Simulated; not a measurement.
## Run report: ZnCr₂Se₄, single-point calculation

The run: single-point calculation of ZnCr₂Se₄ (Fd-3m, 14 atoms in the cell). Method and program: DFT, PBE, plane waves, PAW, spin-polarised.

The structure derives from a Materials Project entry. The run did not end well.

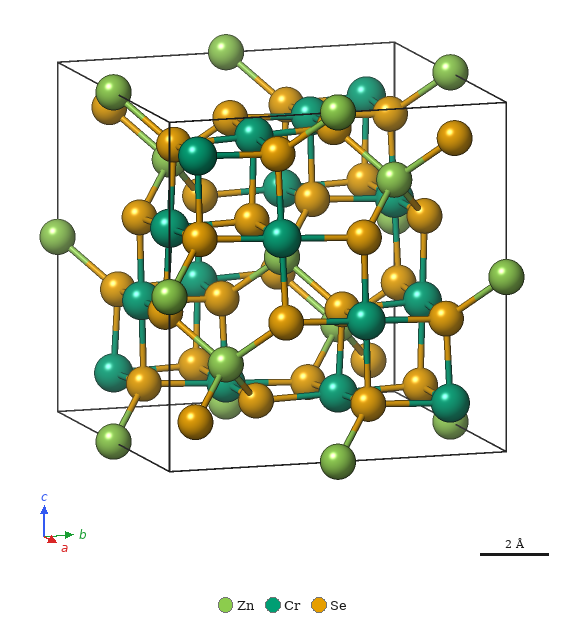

**Figure 1.** The structure as given in the input (ball-and-stick view of the cell 4 times as large as that of the calculation, set on its symmetry axes, seen slightly off an axis).

The input:
```yaml
crystal:
  lattice:
    - [0.0, 5.2708579635, 5.2708579635]
    - [5.2708579635, 0.0, 5.2708579635]
    - [5.2708579635, 5.2708579635, 0.0]
  atoms:
    - { symbol: Zn, position: [0.5, 0.5, 0.5] }
    - { symbol: Zn, position: [0.75, 0.75, 0.75] }
    - { symbol: Cr, position: [0.125, 0.125, 0.125], spin: 3.0 }
    - { symbol: Cr, position: [0.625, 0.125, 0.125], spin: 3.0 }
    - { symbol: Cr, position: [0.125, 0.625, 0.125], spin: 3.0 }
    - { symbol: Cr, position: [0.125, 0.125, 0.625], spin: 3.0 }
    - { symbol: Se, position: [0.36541193, 0.90376421, 0.36541193] }
    - { symbol: Se, position: [0.88458807, 0.88458807, 0.34623579] }
    - { symbol: Se, position: [0.34623579, 0.88458807, 0.88458807] }
    - { symbol: Se, position: [0.88458807, 0.88458807, 0.88458807] }
    - { symbol: Se, position: [0.90376421, 0.36541193, 0.36541193] }
    - { symbol: Se, position: [0.36541193, 0.36541193, 0.36541193] }
    - { symbol: Se, position: [0.36541193, 0.36541193, 0.90376421] }
    - { symbol: Se, position: [0.88458807, 0.34623579, 0.88458807] }
magnetization:
  spin_polarized: true
kpoints:
  mp_grid: { grid: [8, 8, 8] }
scf:
  occupations: { method: fermi_dirac, width: 0.05 }
  max_iter: 1
hamiltonian:
  xc: pbe
  pseudopotentials: { kind: paw, frozen_core: stored }
output:
  forces: true
  stress: true
  populations: true
  efg: { quadrupole_moments_barn: { Zn: 0.122, Cr: -0.15 } }
```

Hardware: 4 threads of Intel Xeon @ 2.90GHz (Ice Lake), 64 GiB of memory available, shared host.

Launched with:
```bash
dft run input.yaml --threads 4 --pin off --max-ram 8192MiB --backend cpu --events-out ev --progress --plain --runs-dir out
```

Log:
```
Engine: dft, x86_64-unknown-linux-gnu
Pseudopotentials: kind: paw
Pseudopotential: Zn, paw, valence charge 12, recommended cutoff 420 eV (normal), Zn.paw
Pseudopotential: Cr, paw, valence charge 14, recommended cutoff 420 eV (normal), Cr.paw
Pseudopotential: Se, paw, valence charge 16, recommended cutoff 420 eV (normal), Se.paw
Functional definition: PBE
  parameter kappa = 0.804
  parameter beta = 0.06672455060314922
  exchange = pbe_x(kappa = kappa, mu = beta*pi^2/3)
  correlation = pbe_c(beta = beta)
Crystal: 14 atoms, lattice volume = 292.869 Å³
Basis set: ecut = 420 eV, 5769 PW (Γ), exchange–correlation on 100×100×100 points (8 copies of the dense FFT grid, shifted against one another)
Bands: 132, of which v1, the nominal top of the filled ones, is band 104 counted from 1 (103 counted from 0)
Symmetry: 48 space group operations
Space group: Fd-3m (ITA 227), of the structure as read, at distance tolerance 6.6e-5 Å
Magnetic group: BNS 227.128 (UNI 1630), of the structure as read, at distance tolerance 6.6e-5 Å
k-points: 29 of 512
Non-local potential: Zn, projectors of the file, l = 0: 2, l = 1: 2, l = 2: 3, l = 3: 1
Non-local potential: Cr, projectors of the file, l = 0: 3, l = 1: 2, l = 2: 3, l = 3: 1
Non-local potential: Se, projectors of the file, l = 0: 2, l = 1: 2, l = 2: 3, l = 3: 1
PAW form: soft (Blöchl's): semilocal exchange-correlation on the pseudo side does not see the compensation charge
PAW one-centre angular grid: Zn, 590 points (default); XC on 64 Gauss nodes
PAW one-centre angular grid: Cr, 590 points (default); XC on 64 Gauss nodes
PAW one-centre angular grid: Se, 590 points (default); XC on 64 Gauss nodes
Initial density: superposition of atomic densities (chi_scale 0.1, normalization cell, long waves kept (reshape's long-wave potential 0.01 eV rms))
Starting moments: Σ|m| = 12 μB on 4 of 14 sites
Initial wavefunctions: pseudopotential atomic-orbital guess
Functional: x = pbe(κ = 0.804, μ = 0.2195149727645171), c = pbe(β = 0.06672455060314922)
SCF iter   1: F=—  HF=-63912.155702 eV  |F-HF|=—  |Δ(HF+E_count)|=         —  Δρ=4.11e-2 (↑4.11e-2 ↓2.51e-2)  dr2=9.51e0  dr2_m=1.46e0  M=11.959 μB ∫|m|=13.530 μB  β_m=0.30  ethr=3.10e-3  ⟨swp⟩=6.0  Hψ=70772  notcnv=0
Mixer restart at iter 1: flushing history
preconditioner: auto → Kerker (q_TF=auto, 2.577 Å⁻¹)  [metal: Δε(μ)=0.027 eV  Ē_g=9.390 eV  σ=0.050 eV  W_gap=0.13  n_scr=64 (ndim 8)  ℏωp=21.3 eV  f_vac=0.031  D(μ)=0.71/eV (n_scr^D=0)]
spin=Collinear: Kerker preconditioning applied to the charge; magnetization (m = ρ↑ − ρ↓) channel mixes plain (no charge-response kernel on spin).
Error: did not converge after 1 iterations: dr2 = 9.51e0 (threshold 1.00e-7), under the density mixer `msr1`, which `scf.mixing.algorithm: auto` chose by the deck's other keys (type `scf.mixing.algorithm: msr1` to keep it); raise `scf.max_iter`, which need not help a stalled SCF, or adjust the mixing (`scf.mixing`) or, under a smearing, its width (`scf.occupations.width`, in either direction: another width is another result); this SCF holds its density and magnetisation to the symmetry operations that it keeps, and cannot end on a state that breaks one of them: if the state sought breaks one, re-run with `crystal.symmetry.detect: false`, without `crystal.symmetry.time_reversal: true`, on a non-collinear deck whose state breaks time reversal, with `crystal.symmetry.time_reversal: false` beside it (there exact exchange or a DFT+U term alone can polarise the run; a magnetic state wants starting moments), where the deck allows it (that run may end on another state, and need not converge either); the iterations of this SCF solved its open shells (`scf.mixing.spin_hold`): under `scf.lower_state_search: off` none does, but the run then seeks no lower state either and can end higher; this run sums exchange and correlation on more points than the dense box has (`basis.xc_grid`), where a deck that converges on the dense box may not converge: try another level (where the key is left out runs that use forces, runs that use the stress, dielectric runs by a finite field, finite-displacement phonons, runs of phonons.displacement_patterns under a GGA or a meta-GGA, phonons by method: dfpt, dielectric runs by the response, runs on support functions, runs on PAW files under a meta-GGA or a hybrid on one, runs at kind: all_electron or under a hybrid on a GGA, runs under a text's formulas of a gradient, and runs on PAW files that evaluate rPW86 or Becke's exchange or LYP's correlation can take a finer level, which can go by the root key accuracy; a number is taken as typed), or, where it is served, `1`, the dense box, on which forces and the stress change with where the atoms sit on the grid; a lower level also moves a field's Born charges, by the response (dielectric, § Limitations, in the input reference) or by a finite field; under a meta-GGA, try another mixer (`scf.mixing.algorithm: anderson` or `broyden`); mind that the stability of the state on which such a run converges can go unchecked at the default of `scf.lower_state_search`; see `basis.xc_grid`, Limitations — the other mixer that `auto` picks from is left to try (`scf.mixing.algorithm: broyden`); it can need more iterations, either can converge an SCF that the other leaves open, and the two can end on different states; the input reference at `scf.mixing.algorithm` says more, and from which start to try it
```

What the run reported:

- outcome: not converged
- space group (tolerance 0.01 Å): Fd-3m (227)
- wall time: 15 s (CPU time 53 s)
- peak memory: 2.1 GiB

What went wrong:

The input was spoiled on purpose: too few SCF iterations. The cap is below what the field needs. The run did not converge. At least one of its steps failed, so the values that rest on that step are not results.
